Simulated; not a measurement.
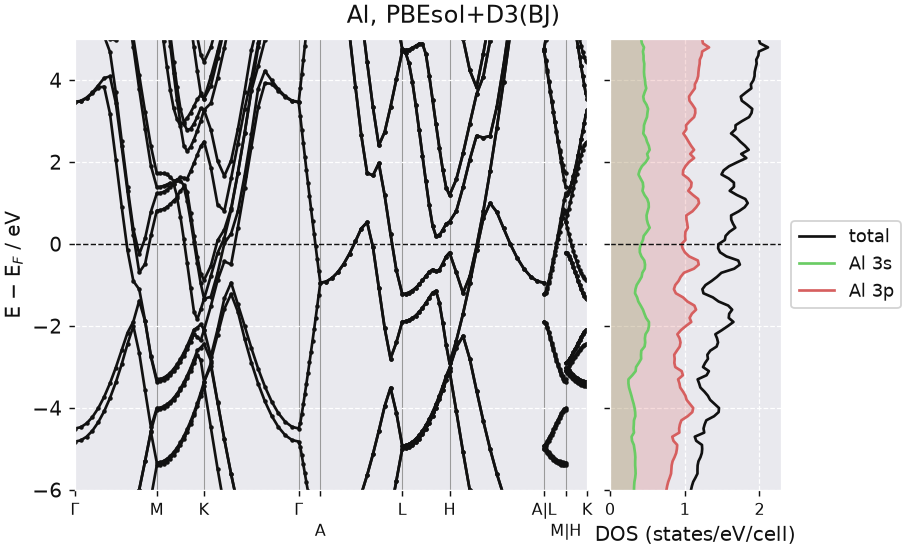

Band structure and density of states. Energies are counted from the Fermi level. The partial curves are projected on Löwdin-orthogonalised atomic shells.

Question: What lattice type does the k path imply?

Answer: A hexagonal (primitive) lattice: the path Γ–M–K–Γ–A–L–H–A|L–M|H–K runs through the special points of its Brillouin zone.

The input:

```
crystal:
  lattice:
    - [2.8011182722, 0.0, 0.0]
    - [-1.4005591361, 2.4258395828, 0.0]
    - [0.0, 0.0, 9.1928282144]
  atoms:
    - { symbol: Al, position: [0.0, 0.0, 0.0] }
    - { symbol: Al, position: [0.3333333333, 0.6666666667, 0.25] }
    - { symbol: Al, position: [0.0, 0.0, 0.5] }
    - { symbol: Al, position: [0.6666666667, 0.3333333333, 0.75] }
basis:
  ecutwfc: 420
kpoints:
  mp_grid: { grid: [18, 18, 6] }
  band_path:
    path:
      - [[0.0, 0.0, 0.0], [0.5, 0.0, 0.0], [0.33333333, 0.33333333, 0.0], [0.0, 0.0, 0.0], [0.0, 0.0, 0.5], [0.5, 0.0, 0.5], [0.33333333, 0.33333333, 0.5], [0.0, 0.0, 0.5]]
      - [[0.5, 0.0, 0.5], [0.5, 0.0, 0.0]]
      - [[0.33333333, 0.33333333, 0.5], [0.33333333, 0.33333333, 0.0]]
    npoints: 14
hamiltonian:
  xc: pbesol
  dispersion: d3bj
scf:
  occupations: { method: gaussian, width: 0.1 }
  n_extra_bands: 10
output:
  forces: true
  stress: true
  eigenvalues: true
  populations: true
  dos: { projected: true, de: 0.02, nscf_kmesh: { grid: [27, 27, 9] } }
  bader: true
  write_density: true
  write_potential: true
  elf: true
  volumetric_format: npy
```

Launched with:
```bash
dft run input.yaml --threads 1 --pin off --max-ram 2560MiB --backend cpu --events-out ev --progress --plain --runs-dir out
```

Question: Metal, semiconductor or insulator?

Answer: A metal: 5 bands cross the Fermi level along this path.

Question: On which lines of the path do bands cross the Fermi level?

Answer: Bands cross the Fermi level on Γ–M, M–K, K–Γ, Γ–A, A–L, H–A, L–M and H–K, and not on L–H.

Question: Which levels at M lie nearest to the Fermi level?

Answer: At M the nearest levels lie 3.30 eV below and 0.82 eV above the Fermi level.

Question: What is the density of states at the Fermi level?

Answer: The density of states at the Fermi level is about 1.5 per eV and cell (mean within 0.25 eV), or 0.37 per atom.

Time and hardware: the PBEsol+D3(BJ) single point behind this (4 atoms in its input) took 67 s on one thread of Intel Xeon Platinum 8259CL (Skylake/Cascade Lake), with a peak memory of 0.53 GiB. The host was shared, and the program was a development build.
